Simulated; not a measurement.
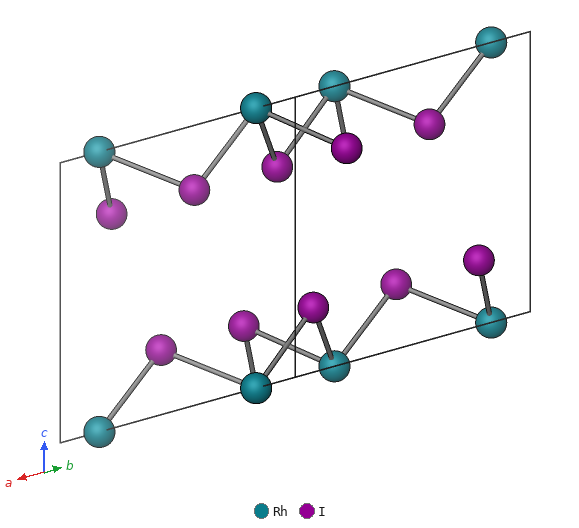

View along [110], drawn as a ball-and-stick model. The outline marks the conventional unit cell.

Unit-cell dimensions: a = 6.80 Å, b = 11.77 Å, c = 6.84 Å, α = 90.00°, β = 107.88°, γ = 90.00°.

The composition is RhI₃.

Question: Lattice type?

Answer: Base-centred monoclinic.

Question: What does the coordination shell of I look like?

Answer: Two Rh in a bent arrangement at about 2.7 Å.

Question: What kind of network do the bonds form?

Answer: The contacts within bonding distance build RhI3 layers parallel to (001).

The initial geometry was a structure listed in the Materials Project. Earlier steps of the study may have refined or changed the cell and positions. It was set up as input for a calculation with the program.

Time and hardware: the run behind this (8 atoms in its input) was stopped at its time limit after 3.9 min of wall time on 4 threads of Arm Neoverse N1, with a peak memory of 3 GiB. The host was shared, so the time is rough. The program was a development build.
